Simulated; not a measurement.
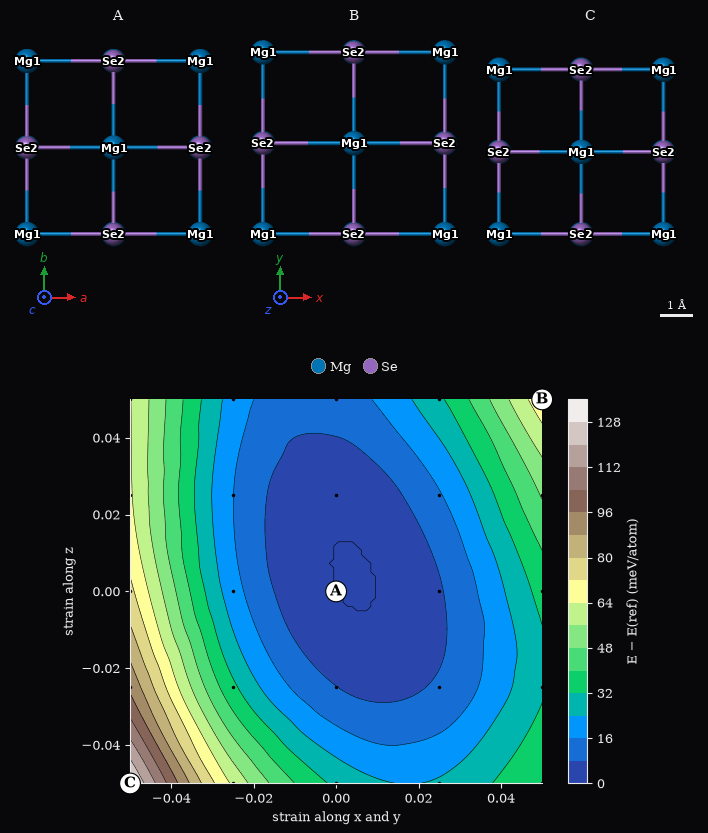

A scan of a crystal of MgSe (Fm-3m): the cell is strained equally along x and y and separately along z, with the atoms kept at their fractional coordinates. x, y and z are the Cartesian axes of the input. The map is interpolated between the computed points (dots). The lettered frames are marked on it. A ball-and-stick model of the conventional cell (4 times the calculation's cell), seen along the c axis. Lengths and directions refer to the drawn axes.

The calculation used DFT r2SCAN, scalar-relativistic, plane waves, PAW. Settings: plane-wave cutoff 500 eV; k-point mesh 8 × 8 × 8; occupations gaussian; smearing width 0.05 eV; no spin polarisation. Energies (free energies at the smearing named) are counted from the cell as listed in its source, which wasn't relaxed.

Q: Where is the lowest point of the map, and what else does it tell?

A: In pairs of (strain along x and y; strain along z): the lowest computed point lies at (0.000, 0.000) (0.0 meV/atom), the highest at (−0.050, −0.050) (129.5 meV/atom). The valley is tilted: raising the in-plane strain is made harder by raising the strain along z. Over the ranges scanned the energy rises more along the first axis, the in-plane strain. The pressure runs from −6.8 GPa at (0.050, 0.050) to 15.4 GPa at (−0.050, −0.050). The frames lie at A (0.000, 0.000): 0.0 meV/atom, B (0.050, 0.050): 69.5 meV/atom, C (−0.050, −0.050): 129.5 meV/atom.

Timing: 25 of the runs behind this (r2SCAN single point; inputs of 2 atoms) took 3.2 to 7.8 s of wall time each (median 6 s), on one thread of Arm Neoverse V1. Launch command: `dft run input.yaml --threads 1 --pin off --max-ram 2560MiB --backend cpu --events-out ev --progress --plain --runs-dir out`. The hosts were shared, so the times are rough. The program was a development build.
